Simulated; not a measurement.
## MnSb: single-point calculation (part 2 of 2)

The same run, continued: MnSb (P6₃/mmc, 4 atoms in the cell); DFT, PBEsol, PAW with the program's default frozen-core files, scalar-relativistic, spin-polarised; cutoff 420 eV, 9×9×6 k-mesh, Fermi–Dirac smearing of 0.1 eV, collinear spins. The structure derives from an entry of the Crystallography Open Database. Its volume is 0.85 times that of the source entry. It belongs to a series of runs on one base structure; here: volume scaled by 0.85, start moments a quarter as large, PAW files.

Geometry of the input (Å; fractional positions):
```
3.9312  0.0000  0.0000
-1.9656  3.4045  0.0000
0.0000  0.0000  5.4752
Mn 0.0000  0.0000  0.0000
Mn 0.0000  0.0000  0.5000
Sb 0.3333  0.6667  0.2500
Sb 0.6667  0.3333  0.7500
```

Output, continued
```
  k-point 1 ↑: bands = ["-65.6939", "-65.6809", "-34.6813", "-34.6813", "-34.6680", "-34.6680", "-34.4774", "-34.3459", "-14.3488", "-14.3488", "-14.3143", "-14.3122", "-14.3122", "-14.3106", "-14.2964", "-14.2964", "-14.2946", "-14.2946", "2.1377", "5.1387", "9.0273", "10.5819", "10.5819", "11.4681", "11.8881", "11.8881", "12.1155", "12.1155", "13.0221", "13.0221", "14.7380", "15.7343", "15.7343", "17.1471", "17.7108", "17.7108", "18.2433", "20.6953"]
  k-point 2 ↑: bands = ["-65.6912", "-65.6836", "-34.6785", "-34.6785", "-34.6708", "-34.6708", "-34.4497", "-34.3738", "-14.3422", "-14.3422", "-14.3219", "-14.3219", "-14.3134", "-14.3113", "-14.2941", "-14.2941", "-14.2940", "-14.2940", "2.5483", "4.1155", "10.4029", "10.8500", "10.8500", "11.6139", "11.7310", "11.7310", "12.0650", "12.0650", "12.6605", "12.6605", "14.4357", "15.7450", "16.4120", "16.4120", "17.5098", "17.5098", "18.9289", "20.5738"]
  k-point 47 ↓: bands = ["-62.8027", "-62.8027", "-31.7842", "-31.7842", "-31.7831", "-31.7831", "-31.7115", "-31.7115", "-14.3625", "-14.3625", "-14.3532", "-14.3532", "-14.3219", "-14.3219", "-14.3138", "-14.3138", "-14.3129", "-14.3129", "5.0865", "5.0865", "9.4270", "9.4270", "10.1578", "10.1578", "12.9909", "12.9909", "14.7247", "14.7247", "14.8931", "14.8931", "15.5846", "15.5846", "15.8346", "15.8346", "19.3706", "19.3706", "21.4763", "21.4763"]
```

File rho_z.tsv
```
# z_ang	rho[e/angstrom^3]	rho_spin[e/angstrom^3]
# format = dft-planar-average/11
# lattice	3.931163184	0.000000000	0.000000000
# lattice	-1.965581592	3.404487184	0.000000000
# lattice	0.000000000	0.000000000	5.475210411
# sites	4
# site	25	0.000000000	0.000000000	0.000000000
# site	25	0.000000000	0.000000000	2.737605205
# site	51	-0.000000000	2.269658123	1.368802603
# site	51	1.965581592	1.134829061	4.106407808
0.000000	1.378643e0	2.585936e-1
0.136880	1.263566e0	2.333187e-1
0.273761	9.877938e-1	1.729974e-1
0.410641	6.958457e-1	1.086336e-1
0.547521	4.965332e-1	6.045527e-2
0.684401	4.232106e-1	3.054319e-2
0.821282	4.699354e-1	1.293149e-2
0.958162	6.265536e-1	2.368520e-3
1.095042	8.611276e-1	-4.010684e-3
1.231922	1.084822e0	-7.518955e-3
1.368803	1.178574e0	-8.650377e-3
1.505683	1.084822e0	-7.518955e-3
1.642563	8.611276e-1	-4.010684e-3
1.779443	6.265536e-1	2.368520e-3
1.916324	4.699354e-1	1.293149e-2
2.053204	4.232106e-1	3.054319e-2
2.190084	4.965332e-1	6.045527e-2
2.326964	6.958457e-1	1.086336e-1
2.463845	9.877938e-1	1.729974e-1
2.600725	1.263566e0	2.333187e-1
2.737605	1.378643e0	2.585936e-1
2.874485	1.263566e0	2.333187e-1
3.011366	9.877938e-1	1.729974e-1
3.148246	6.958457e-1	1.086336e-1
3.285126	4.965332e-1	6.045527e-2
3.422007	4.232106e-1	3.054319e-2
3.558887	4.699354e-1	1.293149e-2
3.695767	6.265536e-1	2.368520e-3
3.832647	8.611276e-1	-4.010684e-3
3.969528	1.084822e0	-7.518955e-3
4.106408	1.178574e0	-8.650377e-3
4.243288	1.084822e0	-7.518955e-3
4.380168	8.611276e-1	-4.010684e-3
4.517049	6.265536e-1	2.368520e-3
4.653929	4.699354e-1	1.293149e-2
4.790809	4.232106e-1	3.054319e-2
4.927689	4.965332e-1	6.045527e-2
5.064570	6.958457e-1	1.086336e-1
5.201450	9.877938e-1	1.729974e-1
5.338330	1.263566e0	2.333187e-1
```

File v_z.tsv
```
# z_ang	v_es[eV]	v_tot_up[eV]	v_tot_dn[eV]
# format = dft-planar-average/11
# xc	pbesol
# density_cutoff_ev	1680
# datasets	Mn=:simpson_from_first_knot:soft:shift=-858434	Sb=:simpson_from_first_knot:soft:shift=-1269804
# lattice	3.931163184	0.000000000	0.000000000
# lattice	-1.965581592	3.404487184	0.000000000
# lattice	0.000000000	0.000000000	5.475210411
# sites	4
# site	25	0.000000000	0.000000000	0.000000000
# site	25	0.000000000	0.000000000	2.737605205
# site	51	-0.000000000	2.269658123	1.368802603
# site	51	1.965581592	1.134829061	4.106407808
0.000000	6.682852e0	-5.242820e0	-4.679861e0
0.136880	6.787657e0	-5.081667e0	-4.515392e0
0.273761	7.042908e0	-4.679830e0	-4.109906e0
0.410641	7.342732e0	-4.199773e0	-3.647454e0
0.547521	7.678332e0	-3.698807e0	-3.213222e0
0.684401	8.045697e0	-3.234069e0	-2.882197e0
0.821282	8.322696e0	-2.972955e0	-2.804898e0
0.958162	8.370810e0	-3.049729e0	-3.070231e0
1.095042	8.279274e0	-3.308885e0	-3.475671e0
1.231922	8.208664e0	-3.503857e0	-3.747943e0
1.368803	8.183051e0	-3.573217e0	-3.837978e0
1.505683	8.208664e0	-3.503857e0	-3.747943e0
1.642563	8.279274e0	-3.308885e0	-3.475671e0
1.779443	8.370810e0	-3.049729e0	-3.070231e0
1.916324	8.322696e0	-2.972955e0	-2.804898e0
2.053204	8.045697e0	-3.234069e0	-2.882197e0
2.190084	7.678332e0	-3.698807e0	-3.213222e0
2.326964	7.342732e0	-4.199773e0	-3.647454e0
2.463845	7.042908e0	-4.679830e0	-4.109906e0
2.600725	6.787657e0	-5.081667e0	-4.515392e0
2.737605	6.682852e0	-5.242820e0	-4.679861e0
2.874485	6.787657e0	-5.081667e0	-4.515392e0
3.011366	7.042908e0	-4.679830e0	-4.109906e0
3.148246	7.342732e0	-4.199773e0	-3.647454e0
3.285126	7.678332e0	-3.698807e0	-3.213222e0
3.422007	8.045697e0	-3.234069e0	-2.882197e0
3.558887	8.322696e0	-2.972955e0	-2.804898e0
3.695767	8.370810e0	-3.049729e0	-3.070231e0
3.832647	8.279274e0	-3.308885e0	-3.475671e0
3.969528	8.208664e0	-3.503857e0	-3.747943e0
4.106408	8.183051e0	-3.573217e0	-3.837978e0
4.243288	8.208664e0	-3.503857e0	-3.747943e0
4.380168	8.279274e0	-3.308885e0	-3.475671e0
4.517049	8.370810e0	-3.049729e0	-3.070231e0
4.653929	8.322696e0	-2.972955e0	-2.804898e0
4.790809	8.045697e0	-3.234069e0	-2.882197e0
4.927689	7.678332e0	-3.698807e0	-3.213222e0
5.064570	7.342732e0	-4.199773e0	-3.647454e0
5.201450	7.042908e0	-4.679830e0	-4.109906e0
5.338330	6.787657e0	-5.081667e0	-4.515392e0
```

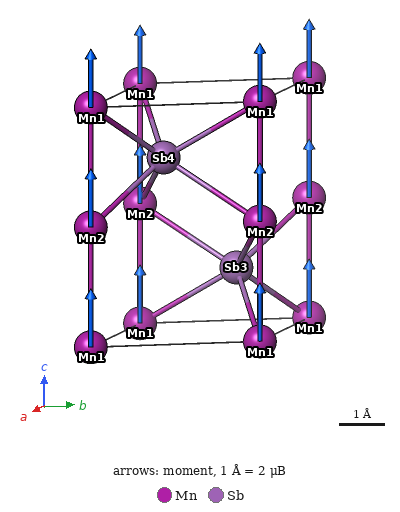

**Figure 1.** Magnetic moments of the sites as blue arrows (ball-and-stick view of the cell of the calculation, seen slightly off an axis; atoms are numbered from 1 in the order of the input); small moments hardly show. The run is collinear, so the axis drawn is arbitrary. Site moments: Mn1, Mn2 (2.71 μB); Sb3, Sb4 (−0.08 μB). They are counted near the atoms and needn't add up to the moment of the cell.

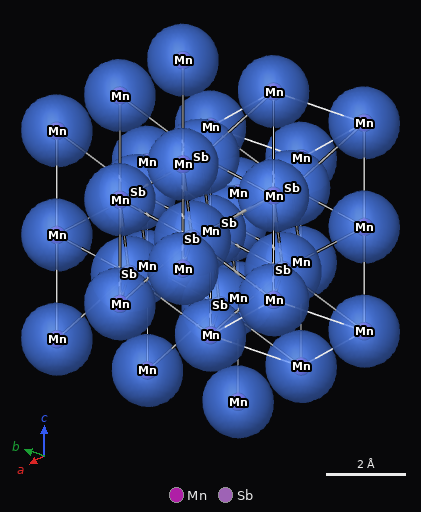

**Figure 2.** Isosurface of the valence pseudo-density at 0.6 e/Å³ (blue), seen at an oblique angle. Sticks mark near contacts. The outline is the cell set on symmetry axes. At this value the density breaks into separate islands; it holds about 75 % of the electrons treated as valence (semicore included). It is pinched off along the Mn–Sb (2.65 Å) and Mn–Mn (2.74 Å) contacts. On the grid the lowest density along these lines, outside the cores, is 0.36 e/Å³ (Mn–Sb, 2.65 Å) and 0.27 e/Å³ (Mn–Mn, 2.74 Å). In a PAW calculation such maps are meaningful between the atoms, not at the nuclei.

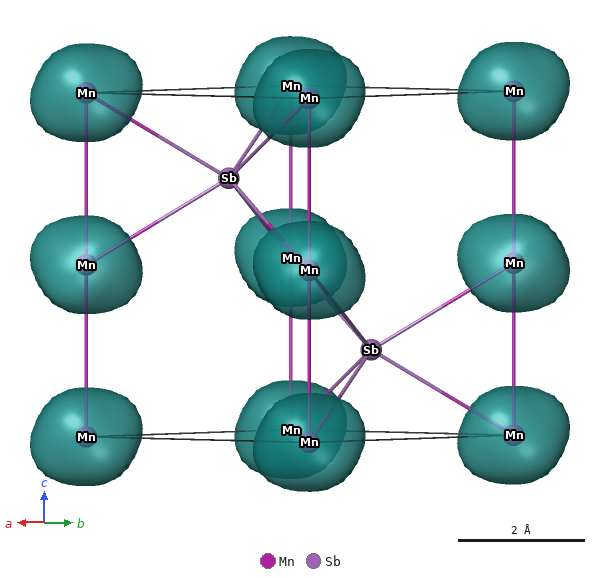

**Figure 3.** Isosurface of the spin density (up minus down) at +0.2 e/Å³ (teal), seen at an oblique angle. Sticks mark near contacts. The outline is the cell set on symmetry axes. The cell of the calculation (4 atoms) carries 5.4 μB net.

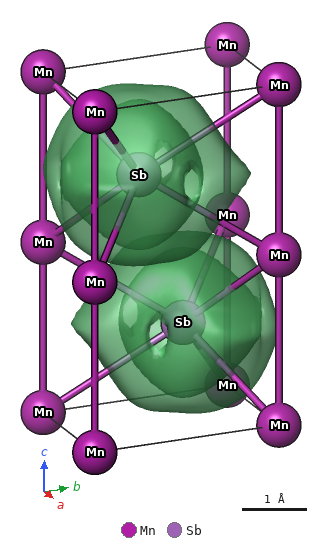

**Figure 4.** Isosurface of the ELF at 0.4 (green), seen slightly off an axis. Only the valence region is drawn (cores and ρ < 0.01 e/Å³ removed). Sticks mark near contacts. The outline is the cell set on symmetry axes. Values along some short contacts: Mn–Sb (2.65 Å): the ELF is about 0.50 at the midpoint (no localised pair between them). Mn–Mn (2.74 Å): the ELF is about 0.35 at the midpoint (no localised pair between them).

Run time: the run behind this (4 atoms in its input) needed 8.6 s of wall time on 2 threads of Intel Xeon Platinum 8488C (Sapphire Rapids), with a peak memory of 0.56 GiB. Command: `dft run input.yaml --threads 2 --pin off --max-ram 6144MiB --backend cpu --events-out ev --progress --plain --runs-dir out`. The host was shared with other jobs. The program was a development build.
